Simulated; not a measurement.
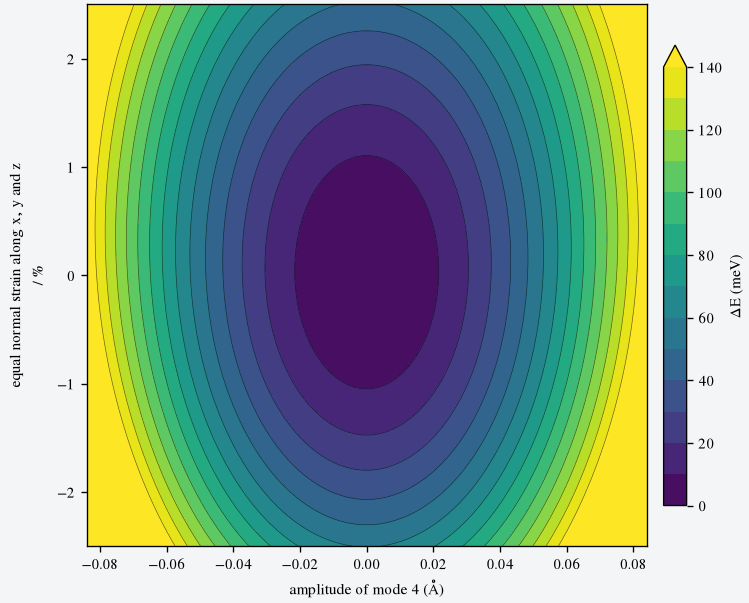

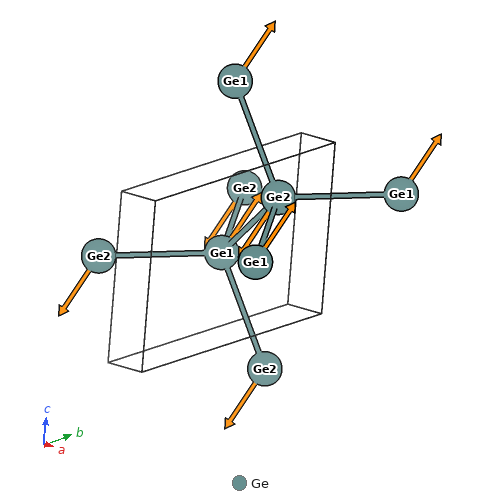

Energy landscape of Ge (Fd-3m, No. 227; 2 atoms in the cell). The energy is mapped over a normal mode and a strain (zone-centre modes of the 2-atom cell of this scan) (x, y and z along the cube axes). First axis: amplitude of mode 4 (283 cm⁻¹), largest displacement in the unstrained cell. Second axis: equal normal strain along x, y and z. Nothing is relaxed (the pattern is fixed in fractional coordinates). The scan uses a 7 × 7 grid; 28 points were computed and 21 follow by symmetry. Points are written as (first, second). All energies are given in meV per cell relative to the lowest grid point. 3 points of the grid have a gap on the k-mesh. Theory: DFT PBEsol, scalar-relativistic, plane waves, PAW. Settings: cutoff 420 eV, k-mesh 14×14×14, gaussian smearing 0.15 eV, no spin polarisation.

The picture shows filled contours, one colour for all values above the top of the scale. Between grid points the surface is interpolated. The second picture is the structure at the lowest point

Summarise what can be read from the map.

The lowest grid point is at (0.000 Å, 0.00 %). No other kind of well shows on this grid. The highest grid point, (−0.084 Å, −2.50 %), lies 229 meV above the lowest.

The values on the grid:

```tsv
second ↓, first →	−0.084	−0.056	−0.028	0.000	0.028	0.056	0.084
2.50	181	107	63	49	63	107	181
1.67	160	84	38	22	38	84	160
0.83	150	70	22	6	22	70	150
0.00	150	67	17	0	17	67	150
−0.83	163	76	24	6	24	76	163
−1.67	189	99	44	26	44	99	189
−2.50	229	136	79	60	79	136	229
```

The input of one point:

```yaml
crystal:
  lattice:
    - [0.0, 2.8378616879, 2.8378616879]
    - [2.8378616879, 0.0, 2.8378616879]
    - [2.8378616879, 2.8378616879, 0.0]
  atoms:
    - { symbol: Ge, position: [0.5, 0.5, 0.5] }
    - { symbol: Ge, position: [0.75, 0.75, 0.75] }
basis:
  ecutwfc: 420
kpoints:
  mp_grid: { grid: [14, 14, 14] }
hamiltonian:
  xc: pbesol
  pseudopotentials: { kind: paw, paw: { folder: soft_1 } }
scf:
  occupations: { method: gaussian, width: 0.15 }
output:
  forces: true
  stress: true
  eigenvalues: true
  write_density: true
  write_potential: true
  elf: true
  volumetric_format: npy
```

Time for the 28 points that were run: 7.1 min on 1 thread of Intel(R) Xeon(R) Platinum 8259CL CPU @ 2.50GHz (Skylake/Cascade Lake) (shared host).
